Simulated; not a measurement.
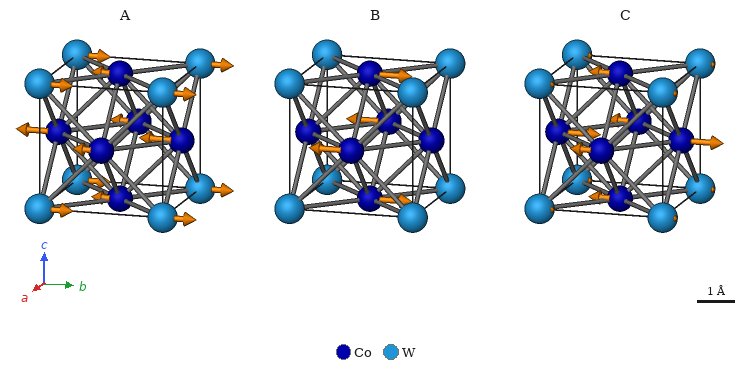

Three optical modes of a crystal of Co$_{3}$W at the zone centre, in no order (one member of each degenerate set). The orange arrows are the displacements of the atoms (eigenvector over the root of the mass), of arbitrary overall length and sign. A ball-and-stick model of the cell of the calculation, seen slightly off an axis.

Level of theory: DFT PBEsol, scalar-relativistic, plane waves, PAW. Settings: plane-wave cutoff 420 eV; k-point mesh 14 × 14 × 14; occupations gaussian; smearing width 0.15 eV; collinear spin.

**Order them from the lowest to the highest frequency (imaginary ones first).**

A (159 cm⁻¹), B (227 cm⁻¹), C (266 cm⁻¹). A, T₁u: All motion is along b; the kinetic energy is shared as Co 53 %, W 47 %. B, T₂u: The W atoms stay at rest; all motion is along b; atoms of one kind move against one another, with no net shift of their sublattice. C, T₁u: All motion is along b; the kinetic energy is shared as Co 98 %, W 2 %. The crystal is metallic in this run.

Time and hardware: the PBEsol phonon run behind this took 4.8 min of wall time on 2 threads of Arm Neoverse V2, with a peak memory of 2 GiB. The host was shared, so the time is rough. The program was a development build.
